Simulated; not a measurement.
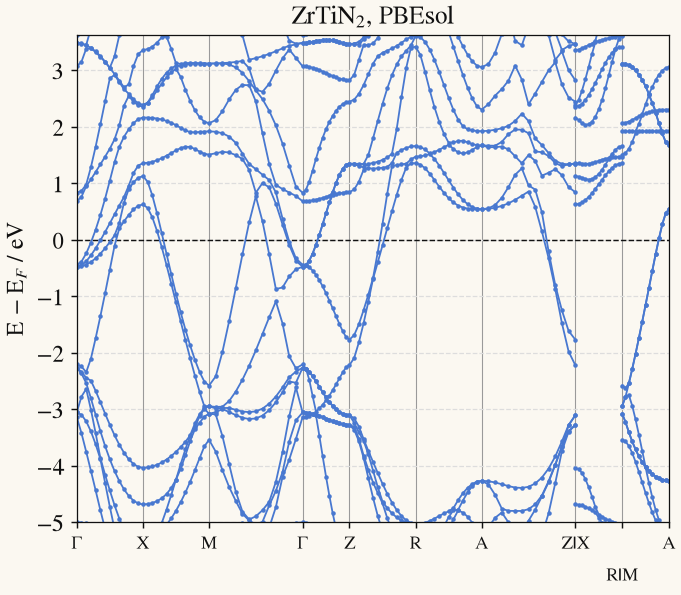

Band structure of ZrTiN2, space group P4/mmm, 4 atoms in the cell (a = 3.159 Å, c = 4.460 Å (tetragonal axes)). Level of theory: PBEsol, built-in PAW, no spin polarisation, no spin-orbit coupling, 8×8×6 k mesh, 420 eV cutoff, Fermi-Dirac smearing of 0.05 eV. Energies are counted from the Fermi level.

A metal: 4 bands cross the Fermi level along this path. Bands cross the Fermi level on Γ–X, X–M, M–Γ, Γ–Z, Z–R, A–Z and M–A, and not on R–A and X–R. At Γ the nearest levels lie 0.44 eV below and 0.69 eV above the Fermi level.

The PAW data sets were made with another functional. The cell is at −10 GPa in this functional. The cell comes from a database of computed structures, and whether it is the stable form of this composition wasn't checked.

A run of the PBEsol band structure behind this (4 atoms in its input) took 9.3 s on one thread of Intel Xeon at 2.3 GHz, with a peak memory of 0.43 GiB. The host was shared with other jobs. The program was a development build.
